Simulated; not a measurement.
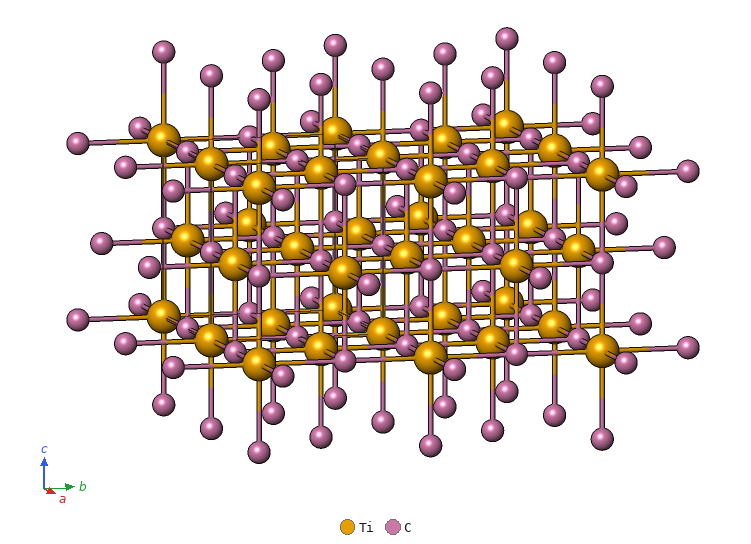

A ball-and-stick rendering, viewed slightly off an axis. The solid frame is a single conventional unit cell within a 2×2×1 block. Some neighbours outside the box are added.

- The formula is TiC.
- It is face-centred cubic, space group Fm-3m (No. 225).
- Among the common structure types it is rock salt (NaCl type).
- One cell contains 4 Ti, 4 C, 8 atoms in all.
- The Ti atoms are each bonded to six C in an octahedral arrangement. The coordination shell of C holds six Ti in an octahedral arrangement. Some metal-metal contacts may not be counted.
- The bonds build a three-dimensional framework.

The starting point was a structure listed in the Materials Project. It was relaxed with DFT r2SCAN, scalar-relativistic, plane waves, PAW under a constraint or pressure on the cell, so some stress remains.

Cost: the run behind this (2 atoms in its input) took 41 s (wall time) on one thread of Intel Xeon at 2.5 GHz (Skylake/Cascade Lake), with a peak memory of 0.44 GiB. The host was shared, and the program was a development build.
